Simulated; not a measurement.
# Two runs on WO₃

System: WO₃ (P4/nmm, 8 atoms in the cell).
Method of the first run: DFT, PBE, plane waves, PAW, Ueff = 6.2 eV on W d, no spin polarisation.

The structure derives from an entry of the Crystallography Open Database. Text and figures count atoms from 1; the logs count them from 0 in places.

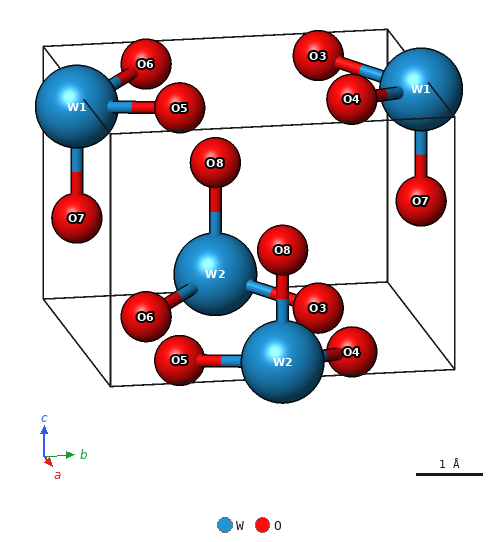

**Figure 1.** The input geometry (ball-and-stick view of the cell of the calculation, seen slightly off an axis; atoms are numbered from 1 in the order of the input).

**Input, the first run**
```yaml
crystal:
  lattice:
    - [5.3543273934, 0.0, 0.0]
    - [0.0, 5.3543273934, 0.0]
    - [0.0, 0.0, 3.9869265213]
  atoms:
    - { symbol: W, position: [0.5, 0.0, 0.935437927] }
    - { symbol: W, position: [0.0, 0.5, 0.064562073] }
    - { symbol: O, position: [0.25, 0.75, 0.0] }
    - { symbol: O, position: [0.75, 0.75, 0.0] }
    - { symbol: O, position: [0.75, 0.25, 0.0] }
    - { symbol: O, position: [0.25, 0.25, 0.0] }
    - { symbol: O, position: [0.5, 0.0, 0.4938510708] }
    - { symbol: O, position: [0.0, 0.5, 0.5061489292] }
basis:
  ecutwfc: 420
kpoints:
  mp_grid: { grid: [6, 6, 8] }
hamiltonian:
  xc: pbe
  hubbard: { sites: [{ species: W, l: d, u_eff: 6.2 }] }
scf:
  occupations: { method: gaussian, width: 0.02 }
  algorithm: density_mixing
  n_extra_bands: 8
output:
  forces: true
  eigenvalues: true
  stress: true
```

Launched with:
```bash
dft run input.yaml --threads 2 --pin off --max-ram 5120MiB --backend cpu --events-out ev --progress --plain --runs-dir out
```

Hardware: 2 threads of Arm Neoverse V2, 24 GiB of memory available, shared host.

**Output, shortened to warnings, some set-up lines, iterations and results (the first run)**
```
Basis set: ecut = 420 eV, 2197 PW (Γ), exchange–correlation on 72×72×54 points (8 copies of the dense FFT grid, shifted against one another)
Symmetry: 16 space group operations
k-points: 50 of 288
Initial density: superposition of atomic densities (chi_scale 0.1, normalization cell, long waves of neutral atoms under a Hubbard term (reshape's long-wave potential 0.00 eV rms, cloud 2.28 Å wide))
[...]
SCF iter   1: F=—  HF=-24167.474487 eV  |F-HF|=—  |Δ(HF+E_count)|=         —  Δρ=1.38e-1  dr2=2.22e1  ethr=3.10e-3  ⟨swp⟩=5.8  Hψ=7834  notcnv=0
SCF iter   2: F=—  HF=-24162.657492 eV  |F-HF|=—  |Δ(HF+E_count)|=    4.82e0  Δρ=5.26e-2  dr2=1.36e0  ethr=3.10e-3  ⟨swp⟩=3.1  Hψ=5159  notcnv=0  defer=93
SCF iter   3: F=—  HF=-24162.493056 eV  |F-HF|=—  |Δ(HF+E_count)|=   1.64e-1  Δρ=2.40e-2  dr2=3.22e-1  ethr=2.12e-3  ⟨swp⟩=2.5  Hψ=3455  notcnv=0  defer=94
SCF iter   4: F=—  HF=-24162.519369 eV  |F-HF|=—  |Δ(HF+E_count)|=   2.63e-2  Δρ=1.11e-2  dr2=1.34e-1  ethr=5.03e-4  ⟨swp⟩=2.0  Hψ=3284  notcnv=0  defer=94
SCF iter   5: F=—  HF=-24162.499424 eV  |F-HF|=—  |Δ(HF+E_count)|=   1.99e-2  Δρ=2.21e-3  dr2=9.56e-3  ethr=2.09e-4  ⟨swp⟩=2.0  Hψ=3045  notcnv=0  defer=94
SCF iter   6: F=—  HF=-24162.504840 eV  |F-HF|=—  |Δ(HF+E_count)|=   5.42e-3  Δρ=1.43e-3  dr2=3.14e-3  ethr=1.49e-5  ⟨swp⟩=2.2  Hψ=3634  notcnv=0  defer=93
SCF iter   7: F=—  HF=-24162.505145 eV  |F-HF|=—  |Δ(HF+E_count)|=   3.05e-4  Δρ=7.51e-4  dr2=8.76e-4  ethr=4.91e-6  ⟨swp⟩=1.8  Hψ=2221  notcnv=0  defer=93
SCF iter   8: F=—  HF=-24162.505233 eV  |F-HF|=—  |Δ(HF+E_count)|=   8.79e-5  Δρ=1.58e-4  dr2=3.59e-5  ethr=1.37e-6  ⟨swp⟩=2.2  Hψ=3665  notcnv=0  defer=93
SCF iter   9: F=—  HF=-24162.505241 eV  |F-HF|=—  |Δ(HF+E_count)|=   7.75e-6  Δρ=2.90e-5  dr2=1.24e-6  ethr=5.60e-8  ⟨swp⟩=2.3  Hψ=2854  notcnv=0  defer=93
SCF iter  10: F=-24162.505241 eV  HF=-24162.505241 eV  |F-HF|=1.09e-8  |Δ(HF+E_count)|=   3.46e-7  Δρ=3.19e-6  dr2=1.14e-8  ethr=1.56e-10  ⟨swp⟩=11.1  Hψ=10230  notcnv=0
SCF 1 converged in 10 iterations: F = -24162.505241 eV  dr2 = 1.14e-8
SCF converged after 10 iterations
Free energy (F): -24162.505241 eV
Harris-Foulkes:  -24162.505241 eV  (|F-HF|=1.09e-8)
Internal energy: -24162.505241 eV  (E = F + TS)
E sigma→0 (E₀):  -24162.505241 eV
Fermi energy:    6.553157 eV
--- Per-component energies (eV) ---
  E_band       = -723.888802
  E_kinetic    = 1936.199389
  E_local      = -5513.229914  (includes V_loc(G=0)·N_el)
  E_nonlocal   = 281.277265
  E_hartree    = 2029.178312
  E_xc         = -969.582876
  E_vxc        = -1032.581140  (∫ρ·V_xc dr)
  E_hubbard    = 14.089479  (on-site DFT+U / exact-exchange correction)
  E_vhub       = 6.423575  (the Hubbard potential's part of the band-sum identity)
  E_paw        = -18070.678697  (= ΣΔE_a)
  E_vpaw       = -460.348673  (= ΣTr[D̂ρ^β])
  E_aug_tail   = 0.014703  (compensation charges beyond the density's cutoff)
  E_ewald      = -3869.772903
  E_smearing   = -0.000000  (= −TS)
  E_closure    = -0.000000  (closes the sum)
  Σ components = -24162.505241   (vs F -24162.505241, Δ=0.00e0)
--- Forces (eV/Å), atoms counted from 1 ---
  atom   1  W      0.00000000     0.00000000     0.00051722
  atom   2  W      0.00000000     0.00000000    -0.00051722
  atom   3  O      0.00000000    -0.00000000     0.00000000
  atom   4  O      0.00000000     0.00000000    -0.00000000
  atom   5  O      0.00000000    -0.00000000    -0.00000000
  atom   6  O      0.00000000     0.00000000     0.00000000
  atom   7  O      0.00000000     0.00000000    -0.00325908
  atom   8  O      0.00000000     0.00000000     0.00325908
  max |Σ_I F_I| component: 3.08e-29 eV/Å
--- Stress (GPa, compression-positive) ---
        0.017279       0.000000       0.000000
        0.000000       0.017279       0.000000
        0.000000       0.000000       0.045364
  P = ⅓ Tr σ = 0.0266 GPa (0.266 kbar)
Occupation matrices written to [file]
```

The input of the second run differs as follows (lines with − go, lines with + come):
```diff
-  mp_grid: { grid: [6, 6, 8] }
+  mp_grid: { grid: [6, 5, 9] }
-  algorithm: density_mixing
-  n_extra_bands: 8
+  max_iter: 50
```

How does the second run compare with the first run?

The free energy of the second run is 0.04 meV per atom higher, which comes mainly from the change of mesh; a solver setting shouldn't move a converged energy. The number of SCF iterations is the same. The irreducible k-points go from 50 to 60.

**Output, shortened to warnings, some set-up lines, iterations and results (the second run)**
```
Warning: crystal.symmetry: narrowed to the stabiliser of the k-point mesh — unitary ops 16 → 8; excluded 8 operations that carry a point of the 6×5×9 mesh (shift [0, 0, 0]) off the mesh (the run samples exactly the mesh kpoints.mp_grid names, as under crystal.symmetry.detect: false, and its converged state has the mesh's symmetry, not the crystal's; ε∞, the Born charges and the force constants of …
Basis set: ecut = 420 eV, 2197 PW (Γ), exchange–correlation on 72×72×54 points (8 copies of the dense FFT grid, shifted against one another)
Symmetry: 8 space group operations
k-points: 60 of 270
Initial density: superposition of atomic densities (chi_scale 0.1, normalization cell, long waves of neutral atoms under a Hubbard term (reshape's long-wave potential 0.00 eV rms, cloud 2.28 Å wide))
[...]
SCF iter   1: F=—  HF=-24167.474496 eV  |F-HF|=—  |Δ(HF+E_count)|=         —  Δρ=1.38e-1  dr2=2.22e1  ethr=3.10e-3  ⟨swp⟩=6.0  Hψ=9482  notcnv=0
SCF iter   2: F=—  HF=-24162.656352 eV  |F-HF|=—  |Δ(HF+E_count)|=    4.82e0  Δρ=5.26e-2  dr2=1.35e0  ethr=3.10e-3  ⟨swp⟩=3.1  Hψ=6129  notcnv=0  defer=104
SCF iter   3: F=—  HF=-24162.492399 eV  |F-HF|=—  |Δ(HF+E_count)|=   1.64e-1  Δρ=2.41e-2  dr2=3.21e-1  ethr=2.11e-3  ⟨swp⟩=2.6  Hψ=4215  notcnv=0  defer=110
SCF iter   4: F=—  HF=-24162.519011 eV  |F-HF|=—  |Δ(HF+E_count)|=   2.66e-2  Δρ=1.11e-2  dr2=1.34e-1  ethr=5.01e-4  ⟨swp⟩=2.0  Hψ=3951  notcnv=0  defer=110
SCF iter   5: F=—  HF=-24162.499042 eV  |F-HF|=—  |Δ(HF+E_count)|=   2.00e-2  Δρ=2.18e-3  dr2=9.31e-3  ethr=2.09e-4  ⟨swp⟩=2.0  Hψ=3674  notcnv=0  defer=109
SCF iter   6: F=—  HF=-24162.504438 eV  |F-HF|=—  |Δ(HF+E_count)|=   5.40e-3  Δρ=1.38e-3  dr2=2.84e-3  ethr=1.46e-5  ⟨swp⟩=2.1  Hψ=4311  notcnv=0  defer=109
SCF iter   7: F=—  HF=-24162.504783 eV  |F-HF|=—  |Δ(HF+E_count)|=   3.45e-4  Δρ=7.24e-4  dr2=8.06e-4  ethr=4.43e-6  ⟨swp⟩=1.9  Hψ=2679  notcnv=0  defer=109
SCF iter   8: F=—  HF=-24162.504886 eV  |F-HF|=—  |Δ(HF+E_count)|=   1.03e-4  Δρ=1.61e-4  dr2=3.81e-5  ethr=1.26e-6  ⟨swp⟩=2.0  Hψ=4380  notcnv=0  defer=109
SCF iter   9: F=—  HF=-24162.504893 eV  |F-HF|=—  |Δ(HF+E_count)|=   6.41e-6  Δρ=2.65e-5  dr2=1.00e-6  ethr=5.95e-8  ⟨swp⟩=2.3  Hψ=3446  notcnv=0  defer=109
SCF iter  10: F=-24162.504893 eV  HF=-24162.504893 eV  |F-HF|=1.17e-8  |Δ(HF+E_count)|=   3.97e-7  Δρ=3.04e-6  dr2=1.01e-8  ethr=1.56e-10  ⟨swp⟩=10.9  Hψ=12109  notcnv=0
SCF 1 converged in 10 iterations: F = -24162.504893 eV  dr2 = 1.01e-8
SCF converged after 10 iterations
Free energy (F): -24162.504893 eV
Harris-Foulkes:  -24162.504893 eV  (|F-HF|=1.17e-8)
Internal energy: -24162.504893 eV  (E = F + TS)
E sigma→0 (E₀):  -24162.504893 eV
Fermi energy:    6.553624 eV
--- Per-component energies (eV) ---
  E_band       = -723.890291
  E_kinetic    = 1936.200726
  E_local      = -5513.226371  (includes V_loc(G=0)·N_el)
  E_nonlocal   = 281.275553
  E_hartree    = 2029.175917
  E_xc         = -969.583199
  E_vxc        = -1032.581543  (∫ρ·V_xc dr)
  E_hubbard    = 14.089139  (on-site DFT+U / exact-exchange correction)
  E_vhub       = 6.423613  (the Hubbard potential's part of the band-sum identity)
  E_paw        = -18070.678459  (= ΣΔE_a)
  E_vpaw       = -460.348320  (= ΣTr[D̂ρ^β])
  E_aug_tail   = 0.014703  (compensation charges beyond the density's cutoff)
  E_ewald      = -3869.772903
  E_smearing   = -0.000000  (= −TS)
  E_closure    = 0.000000  (closes the sum)
  Σ components = -24162.504893   (vs F -24162.504893, Δ=0.00e0)
--- Forces (eV/Å), atoms counted from 1 ---
  atom   1  W      0.00000000     0.00000000     0.00060029
  atom   2  W      0.00000000     0.00000000    -0.00060029
  atom   3  O     -0.00000000     0.00000000     0.00000000
  atom   4  O      0.00000000     0.00000000    -0.00000000
  atom   5  O     -0.00000000    -0.00000000     0.00000000
  atom   6  O      0.00000000     0.00000000    -0.00000000
  atom   7  O      0.00000000     0.00000000    -0.00326348
  atom   8  O      0.00000000     0.00000000     0.00326348
  max |Σ_I F_I| component: 7.49e-30 eV/Å
--- Stress (GPa, compression-positive) ---
        0.012828       0.000000       0.000000
        0.000000       0.022348       0.000000
        0.000000       0.000000       0.044516
  P = ⅓ Tr σ = 0.0266 GPa (0.266 kbar)
Occupation matrices written to [file]
```

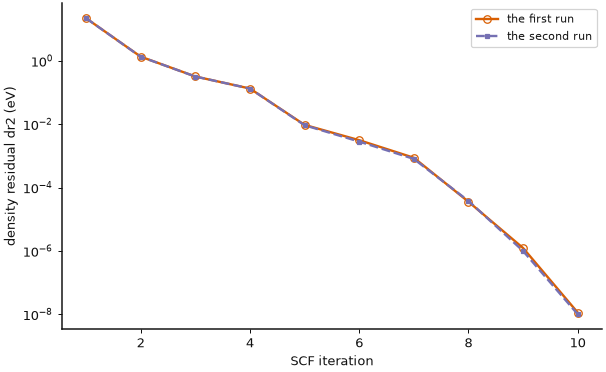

**Figure 2.** Convergence of the two runs: density residual dr2 against the SCF iteration. The first run takes 10 iterations in all, and the second run takes 10.

**The two runs side by side**

| quantity | the first run | the second run |
| --- | --- | --- |
| outcome | converged | converged |
| free energy per atom (eV) | −3020.3132 | −3020.3131 |
| gap on the mesh (eV) | 1.15 | 1.15 |
| pressure (GPa) | 0.03 | 0.03 |
| largest force (eV/Å) | 0.003 | 0.003 |
| SCF iterations | 10 | 10 |
| irreducible k-points | 50 | 60 |
| plane waves at Γ | 2197 | 2197 |
| wall time (shared host) | 8 s | 9.3 s |

For the first run: Spin–orbit coupling is left out, which matters for W. For the second run: The input was spoiled on purpose: a mesh that breaks the symmetry (`kpoints.mp_grid.grid`). It hardly changed the energy here: the run converged to that of the sound run within 1 meV per atom. Warnings: the k-point mesh lowers the symmetry that the run can use.
